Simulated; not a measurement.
# Geometry relaxation, with input and output: ZnS (part 2 of 2)

ZnS (6 atoms in the cell); DFT, PBEsol, plane waves, PAW; cutoff 200 eV, 6×6×6 k-mesh, Gaussian smearing of 0.02 eV. The structure derives from a Materials Project entry. The run did not end well. The settings are looser than a standard set-up, so the numbers are not reference values.

Geometry of the input (Å; fractional positions):
```
1.9031  1.0987  9.3519
-1.9031  1.0987  9.3519
0.0000  -2.1975  9.3519
Zn 1.0000  1.0000  1.0000
Zn 0.2223  0.2223  0.2223
Zn 0.4446  0.4446  0.4446
S  0.0833  0.0833  0.0833
S  0.5278  0.5278  0.5278
S  0.3054  0.3054  0.3054
```

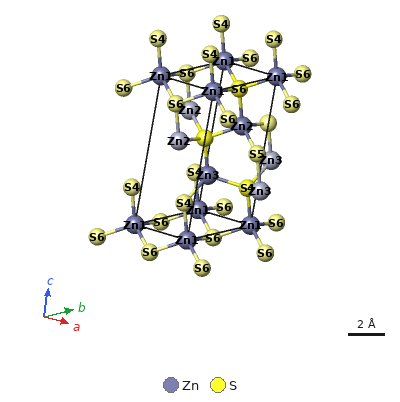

**Figure 1.** The geometry at step 1 of the log (ball-and-stick view of the reduced cell, seen at an oblique angle; neighbours outside the cell are drawn fainter; atoms are numbered from 1 in the order of the input).

**What the program printed, continued**
```
relax step  12: F+E_penalty+E_count = -12482.40235590 eV  Δ(F+E_penalty+E_count) = -2.753e-1 eV  max|allowed force component| = 1.053e-3 eV/Å  Δτ_max = 0.0005 Å  P = +0.005 GPa  Ω = 116.008 Å³  energy of the carried Pulay correction = +2.741e-1 eV  (5 SCF iters, dr2 threshold 6.00e-7 eV, accepted)
SCF 13 converged in 9 iterations: F = -12482.162609 eV  dr2 = 1.32e-11
relax step  13: F+E_penalty+E_count = -12482.16260913 eV  Δ(F+E_penalty+E_count) = +2.397e-1 eV  max|allowed force component| = 8.690e-3 eV/Å  Δτ_max = 0.0000 Å  P = -0.747 GPa  Ω = 116.008 Å³  stress off target by 8.42e-1 GPa  SCF on the basis re-selected at this cell (its energy is not comparable with the rows above)  (9 SCF iters)
SCF 14 converged in 4 iterations: F = -12482.372419 eV  dr2 = 4.59e-7
relax step  14: F+E_penalty+E_count = -12482.37241854 eV  Δ(F+E_penalty+E_count) = -2.098e-1 eV  max|allowed force component| = 1.535e-3 eV/Å  Δτ_max = 0.0010 Å  P = -0.013 GPa  Ω = 115.723 Å³  energy of the carried Pulay correction = +2.091e-1 eV  (4 SCF iters, dr2 threshold 6.00e-7 eV, accepted)
SCF 15 converged in 8 iterations: F = -12482.069306 eV  dr2 = 3.75e-11
relax step  15: F+E_penalty+E_count = -12482.06930581 eV  Δ(F+E_penalty+E_count) = +3.031e-1 eV  max|allowed force component| = 4.832e-3 eV/Å  Δτ_max = 0.0000 Å  P = -0.453 GPa  Ω = 115.723 Å³  stress off target by 5.93e-1 GPa  SCF on the basis re-selected at this cell (its energy is not comparable with the rows above)  (8 SCF iters)
SCF 16 converged in 4 iterations: F = -12482.198244 eV  dr2 = 1.61e-7
relax step  16: F+E_penalty+E_count = -12482.19824371 eV  Δ(F+E_penalty+E_count) = -1.289e-1 eV  max|allowed force component| = 8.621e-4 eV/Å  Δτ_max = 0.0009 Å  P = -0.001 GPa  Ω = 115.548 Å³  energy of the carried Pulay correction = +1.287e-1 eV  (4 SCF iters, dr2 threshold 6.00e-7 eV, accepted)
SCF 17 converged in 8 iterations: F = -12482.060638 eV  dr2 = 1.42e-11
relax step  17: F+E_penalty+E_count = -12482.06063793 eV  Δ(F+E_penalty+E_count) = +1.376e-1 eV  max|allowed force component| = 2.617e-3 eV/Å  Δτ_max = 0.0000 Å  P = -0.296 GPa  Ω = 115.548 Å³  stress off target by 4.03e-1 GPa  SCF on the basis re-selected at this cell (its energy is not comparable with the rows above)  (8 SCF iters)
SCF 18 converged in 4 iterations: F = -12482.145594 eV  dr2 = 6.32e-8
relax step  18: F+E_penalty+E_count = -12482.14559438 eV  Δ(F+E_penalty+E_count) = -8.496e-2 eV  max|allowed force component| = 8.183e-4 eV/Å  Δτ_max = 0.0005 Å  P = +0.003 GPa  Ω = 115.433 Å³  energy of the carried Pulay correction = +8.483e-2 eV  (4 SCF iters, dr2 threshold 4.07e-7 eV, accepted)
SCF 19 converged in 7 iterations: F = -12482.061604 eV  dr2 = 1.75e-11
relax step  19: F+E_penalty+E_count = -12482.06160409 eV  Δ(F+E_penalty+E_count) = +8.399e-2 eV  max|allowed force component| = 1.106e-3 eV/Å  Δτ_max = 0.0000 Å  P = -0.221 GPa  Ω = 115.433 Å³  stress off target by 2.94e-1 GPa  SCF on the basis re-selected at this cell (its energy is not comparable with the rows above)  (7 SCF iters)
SCF 20 converged in 4 iterations: F = -12482.123358 eV  dr2 = 3.25e-8
relax step  20: F+E_penalty+E_count = -12482.12335810 eV  Δ(F+E_penalty+E_count) = -6.175e-2 eV  max|allowed force component| = 5.777e-4 eV/Å  Δτ_max = 0.0003 Å  P = -0.003 GPa  Ω = 115.350 Å³  energy of the carried Pulay correction = +6.169e-2 eV  (4 SCF iters, dr2 threshold 2.17e-7 eV, accepted)
SCF 21 converged in 7 iterations: F = -12482.087766 eV  dr2 = 6.08e-12
relax step  21: F+E_penalty+E_count = -12482.08776642 eV  Δ(F+E_penalty+E_count) = +3.559e-2 eV  max|allowed force component| = 1.341e-3 eV/Å  Δτ_max = 0.0000 Å  P = -0.188 GPa  Ω = 115.350 Å³  stress off target by 2.61e-1 GPa  SCF on the basis re-selected at this cell (its energy is not comparable with the rows above)  (7 SCF iters)
SCF 22 converged in 4 iterations: F = -12482.140989 eV  dr2 = 2.43e-8
relax step  22: F+E_penalty+E_count = -12482.14098945 eV  Δ(F+E_penalty+E_count) = -5.322e-2 eV  max|allowed force component| = 3.038e-4 eV/Å  Δτ_max = 0.0003 Å  P = +0.000 GPa  Ω = 115.278 Å³  energy of the carried Pulay correction = +5.317e-2 eV  (4 SCF iters, dr2 threshold 1.70e-7 eV, accepted)
SCF 23 converged in 6 iterations: F = -12482.134444 eV  dr2 = 1.42e-11
relax step  23: F+E_penalty+E_count = -12482.13444371 eV  Δ(F+E_penalty+E_count) = +6.546e-3 eV  max|allowed force component| = 7.576e-4 eV/Å  Δτ_max = 0.0000 Å  P = -0.182 GPa  Ω = 115.278 Å³  stress off target by 2.50e-1 GPa  SCF on the basis re-selected at this cell (its energy is not comparable with the rows above)  (6 SCF iters)
basis re-selected at this cell: Δ(F+E_penalty+E_count) = +6.546e-3 eV, ΔP = -0.183 GPa vs the last step (what re-selecting the basis moved, of the pressure what is left beyond the Pulay correction that the steps carried, after the strain that the cell walked since its last selection, with what the two solves' SCF thresholds leave and, on support functions, any second-order correction that the steps lacked; it is no measure of the basis error at this ecutwfc). This SCF's stress stands 2.50e-1 GPa from its target on what of the cell is left free (relax.cell.stress_tol is 5.00e-2 GPa) and its largest allowed force component is 7.58e-4 eV/Å (relax.f_tol is 5.00e-3 eV/Å): not within both, so this SCF does not close the relaxation
Crystal: 6 atoms, lattice volume = 115.208 Å³
iter 1 solved again at ethr=1.66e-7 eV; its pass at ethr=1.00e-1 eV (dr2=8.94e-5 eV) is discarded
SCF iter   1: F=—  HF=-12482.185368 eV  |F-HF|=—  |Δ(HF+E_count)|=         —  Δρ=1.40e-4  dr2=1.18e-5  ethr=1.66e-7  ⟨swp⟩=5.0  Hψ=4478  notcnv=0
preconditioner: auto → Resta (q_TF=auto, 2.405 Å⁻¹)  ε∞=5.3  [insulator: Δε(μ)=2.452 eV  Ē_g=12.199 eV  σ=0.020 eV  W_gap=1.00  n_scr=30 (ndim 8)  ℏωp=25.4 eV  f_vac=0.054  D(μ)=0.00/eV (n_scr^D=0)  ε∞_Penn≈5.3]
iter 2 solved again at ethr=8.64e-10 eV; its pass at ethr=2.18e-8 eV (dr2=4.67e-7 eV) is discarded
SCF iter   2: F=—  HF=-12482.185676 eV  |F-HF|=—  |Δ(HF+E_count)|=   3.08e-4  Δρ=2.42e-5  dr2=4.61e-7  ethr=8.64e-10  ⟨swp⟩=2.1  Hψ=4678  notcnv=0
SCF iter   3: F=—  HF=-12482.185676 eV  |F-HF|=—  |Δ(HF+E_count)|=   2.58e-7  Δρ=2.22e-5  dr2=3.36e-7  ethr=8.54e-10  ⟨swp⟩=3.0  Hψ=2455  notcnv=0
SCF iter   4: F=-12482.185676 eV  HF=-12482.185676 eV  |F-HF|=7.37e-9  |Δ(HF+E_count)|=   7.81e-8  Δρ=5.20e-6  dr2=2.22e-8  ethr=6.22e-10  ⟨swp⟩=2.1  Hψ=1922  notcnv=0
SCF 24 converged in 4 iterations: F = -12482.185676 eV  dr2 = 2.22e-8
  Residual-converged pass: ⟨swp⟩=3.0  Hψ=2189  notcnv=0  max |occ|·‖R‖ = 8.3e-6 eV (tolerance 8.3e-6 eV)  dr2=2.15e-8  dr2_onsite=1.62e-8  max |Δocc| = 0.0e0
relax step  24: F+E_penalty+E_count = -12482.18567631 eV  Δ(F+E_penalty+E_count) = -5.123e-2 eV  max|allowed force component| = 1.819e-4 eV/Å  Δτ_max = 0.0002 Å  P = -0.001 GPa  Ω = 115.208 Å³  energy of the carried Pulay correction = +5.119e-2 eV  (4 SCF iters, dr2 threshold 1.56e-7 eV, accepted)
```

**Trajectory as extended XYZ (Å, eV, eV/Å), 14 of the 24 frames kept, from step=1 to step=24**
```
6
Lattice="1.9031 1.0987 9.3519 -1.9031 1.0987 9.3519 0.0000 -2.1975 9.3519" Properties=species:S:1:pos:R:3:forces:R:3 step=1 energy=-12482.17713 pressure_GPa=-1.67
Zn    0.0000    0.0000   28.0550    0.0000   0.0000   0.0109
Zn    0.0000    0.0000    6.2360    0.0000   0.0000  -0.0084
Zn    0.0000    0.0000   12.4740    0.0000   0.0000  -0.0244
S     0.0000    0.0000    2.3361    0.0000   0.0000   0.0073
S     0.0000    0.0000   14.8091    0.0000   0.0000   0.0015
S     0.0000    0.0000    8.5672    0.0000   0.0000   0.0130
6
Lattice="1.9009 1.0975 9.3385 -1.9009 1.0975 9.3385 0.0000 -2.1950 9.3385" Properties=species:S:1:pos:R:3:forces:R:3 step=3 energy=-12482.49238 pressure_GPa=0.01
Zn    0.0000    0.0000   28.0154    0.0000   0.0000   0.0073
Zn    0.0000    0.0000    6.2267    0.0000   0.0000  -0.0066
Zn    0.0000    0.0000   12.4549    0.0000   0.0000  -0.0173
S     0.0000    0.0000    2.3333    0.0000   0.0000   0.0040
S     0.0000    0.0000   14.7874    0.0000   0.0000   0.0040
S     0.0000    0.0000    8.5557    0.0000   0.0000   0.0085
6
Lattice="1.9011 1.0976 9.3374 -1.9011 1.0976 9.3374 0.0000 -2.1952 9.3374" Properties=species:S:1:pos:R:3:forces:R:3 step=5 energy=-12482.48982 pressure_GPa=-0.00 accepted=F
Zn    0.0000    0.0000   28.0118    0.0000   0.0000   0.0110
Zn    0.0000    0.0000    6.2251    0.0000   0.0000   0.0036
Zn    0.0000    0.0000   12.4518    0.0000   0.0000  -0.0026
S     0.0000    0.0000    2.3340    0.0000   0.0000  -0.0047
S     0.0000    0.0000   14.7860    0.0000   0.0000  -0.0049
S     0.0000    0.0000    8.5557    0.0000   0.0000  -0.0025
6
Lattice="1.9009 1.0975 9.3392 -1.9009 1.0975 9.3392 0.0000 -2.1949 9.3392" Properties=species:S:1:pos:R:3:forces:R:3 step=6 energy=-12482.49169 pressure_GPa=0.01
Zn    0.0000    0.0000   28.0177    0.0000   0.0000   0.0072
Zn    0.0000    0.0000    6.2268    0.0000   0.0000  -0.0002
Zn    0.0000    0.0000   12.4547    0.0000   0.0000  -0.0068
S     0.0000    0.0000    2.3339    0.0000   0.0000  -0.0006
S     0.0000    0.0000   14.7884    0.0000   0.0000  -0.0009
S     0.0000    0.0000    8.5569    0.0000   0.0000   0.0014
6
Lattice="1.9009 1.0975 9.3391 -1.9009 1.0975 9.3391 0.0000 -2.1950 9.3391" Properties=species:S:1:pos:R:3:forces:R:3 step=8 energy=-12482.12072 pressure_GPa=-1.32
Zn    0.0000    0.0000   28.0184    0.0000   0.0000  -0.0111
Zn    0.0000    0.0000    6.2268    0.0000   0.0000   0.0005
Zn    0.0000    0.0000   12.4537    0.0000   0.0000   0.0101
S     0.0000    0.0000    2.3340    0.0000   0.0000   0.0001
S     0.0000    0.0000   14.7877    0.0000   0.0000   0.0001
S     0.0000    0.0000    8.5572    0.0000   0.0000   0.0002
6
Lattice="1.8985 1.0961 9.3211 -1.8985 1.0961 9.3211 0.0000 -2.1922 9.3211" Properties=species:S:1:pos:R:3:forces:R:3 step=10 energy=-12482.49819 pressure_GPa=-0.02
Zn    0.0000    0.0000   27.9627    0.0000   0.0000  -0.0003
Zn    0.0000    0.0000    6.2144    0.0000   0.0000   0.0004
Zn    0.0000    0.0000   12.4305    0.0000   0.0000   0.0008
S     0.0000    0.0000    2.3297    0.0000   0.0000  -0.0005
S     0.0000    0.0000   14.7603    0.0000   0.0000   0.0000
S     0.0000    0.0000    8.5408    0.0000   0.0000  -0.0005
6
Lattice="1.8968 1.0951 9.3081 -1.8968 1.0951 9.3081 0.0000 -2.1902 9.3081" Properties=species:S:1:pos:R:3:forces:R:3 step=12 energy=-12482.40236 pressure_GPa=0.00
Zn    0.0000    0.0000   27.9239    0.0000   0.0000  -0.0003
Zn    0.0000    0.0000    6.2058    0.0000   0.0000   0.0004
Zn    0.0000    0.0000   12.4126    0.0000   0.0000  -0.0008
S     0.0000    0.0000    2.3264    0.0000   0.0000   0.0003
S     0.0000    0.0000   14.7395    0.0000   0.0000   0.0010
S     0.0000    0.0000    8.5291    0.0000   0.0000  -0.0007
6
Lattice="1.8968 1.0951 9.3081 -1.8968 1.0951 9.3081 0.0000 -2.1902 9.3081" Properties=species:S:1:pos:R:3:forces:R:3 step=13 energy=-12482.16261 pressure_GPa=-0.75
Zn    0.0000    0.0000   27.9239    0.0000   0.0000  -0.0087
Zn    0.0000    0.0000    6.2058    0.0000   0.0000  -0.0048
Zn    0.0000    0.0000   12.4126    0.0000   0.0000   0.0014
S     0.0000    0.0000    2.3264    0.0000   0.0000   0.0033
S     0.0000    0.0000   14.7395    0.0000   0.0000   0.0046
S     0.0000    0.0000    8.5291    0.0000   0.0000   0.0042
6
Lattice="1.8955 1.0944 9.2980 -1.8955 1.0944 9.2980 0.0000 -2.1887 9.2980" Properties=species:S:1:pos:R:3:forces:R:3 step=15 energy=-12482.06931 pressure_GPa=-0.45
Zn    0.0000    0.0000   27.8926    0.0000   0.0000   0.0019
Zn    0.0000    0.0000    6.1985    0.0000   0.0000  -0.0014
Zn    0.0000    0.0000   12.3994    0.0000   0.0000  -0.0048
S     0.0000    0.0000    2.3241    0.0000   0.0000   0.0012
S     0.0000    0.0000   14.7243    0.0000   0.0000   0.0020
S     0.0000    0.0000    8.5201    0.0000   0.0000   0.0010
6
Lattice="1.8949 1.0940 9.2901 -1.8949 1.0940 9.2901 0.0000 -2.1880 9.2901" Properties=species:S:1:pos:R:3:forces:R:3 step=17 energy=-12482.06064 pressure_GPa=-0.30
Zn    0.0000    0.0000   27.8690    0.0000   0.0000   0.0001
Zn    0.0000    0.0000    6.1928    0.0000   0.0000  -0.0019
Zn    0.0000    0.0000   12.3880    0.0000   0.0000  -0.0026
S     0.0000    0.0000    2.3227    0.0000   0.0000   0.0006
S     0.0000    0.0000   14.7121    0.0000   0.0000   0.0020
S     0.0000    0.0000    8.5135    0.0000   0.0000   0.0017
6
Lattice="1.8945 1.0938 9.2847 -1.8945 1.0938 9.2847 0.0000 -2.1875 9.2847" Properties=species:S:1:pos:R:3:forces:R:3 step=19 energy=-12482.06160 pressure_GPa=-0.22
Zn    0.0000    0.0000   27.8528    0.0000   0.0000   0.0011
Zn    0.0000    0.0000    6.1889    0.0000   0.0000   0.0007
Zn    0.0000    0.0000   12.3803    0.0000   0.0000  -0.0006
S     0.0000    0.0000    2.3216    0.0000   0.0000  -0.0003
S     0.0000    0.0000   14.7039    0.0000   0.0000  -0.0005
S     0.0000    0.0000    8.5089    0.0000   0.0000  -0.0005
6
Lattice="1.8942 1.0936 9.2809 -1.8942 1.0936 9.2809 0.0000 -2.1872 9.2809" Properties=species:S:1:pos:R:3:forces:R:3 step=20 energy=-12482.12336 pressure_GPa=-0.00
Zn    0.0000    0.0000   27.8413    0.0000   0.0000   0.0003
Zn    0.0000    0.0000    6.1863    0.0000   0.0000   0.0006
Zn    0.0000    0.0000   12.3749    0.0000   0.0000   0.0006
S     0.0000    0.0000    2.3209    0.0000   0.0000  -0.0004
S     0.0000    0.0000   14.6980    0.0000   0.0000  -0.0006
S     0.0000    0.0000    8.5056    0.0000   0.0000  -0.0004
6
Lattice="1.8939 1.0935 9.2775 -1.8939 1.0935 9.2775 0.0000 -2.1869 9.2775" Properties=species:S:1:pos:R:3:forces:R:3 step=22 energy=-12482.14099 pressure_GPa=0.00
Zn    0.0000    0.0000   27.8309    0.0000   0.0000   0.0000
Zn    0.0000    0.0000    6.1838    0.0000   0.0000  -0.0003
Zn    0.0000    0.0000   12.3700    0.0000   0.0000  -0.0003
S     0.0000    0.0000    2.3202    0.0000   0.0000   0.0003
S     0.0000    0.0000   14.6926    0.0000   0.0000   0.0000
S     0.0000    0.0000    8.5026    0.0000   0.0000   0.0002
6
Lattice="1.8937 1.0933 9.2742 -1.8937 1.0933 9.2742 0.0000 -2.1866 9.2742" Properties=species:S:1:pos:R:3:forces:R:3 step=24 energy=-12482.18568 pressure_GPa=-0.00
Zn    0.0000    0.0000   27.8208    0.0000   0.0000  -0.0001
Zn    0.0000    0.0000    6.1814    0.0000   0.0000  -0.0001
Zn    0.0000    0.0000   12.3656    0.0000   0.0000   0.0001
S     0.0000    0.0000    2.3195    0.0000   0.0000   0.0000
S     0.0000    0.0000   14.6875    0.0000   0.0000  -0.0001
S     0.0000    0.0000    8.4997    0.0000   0.0000   0.0002
```

**Outcome**

```csv
quantity,value
outcome,stopped at the time limit
space group (tolerance 0.01 Å),R3m (160)
final cell,"a = 9.528 Å, b = 9.528 Å, c = 9.528 Å, α = 22.93°, β = 22.93°, γ = 22.93°"
hardware,"1 thread of Arm Neoverse V1, 24 GiB of memory available, shared host"
wall time,2.9 min
peak memory,0.28 GiB
```

**Diagnosis**

Settings noted for this run: basis.ecutwfc set to 200 eV (from 500); hamiltonian.xc set to pbesol (from r2scan); scf.eigensolver.kind set to davidson. The run was cut off by its time limit, so the output is incomplete. The program warns: the cutoff is below the recommended one.
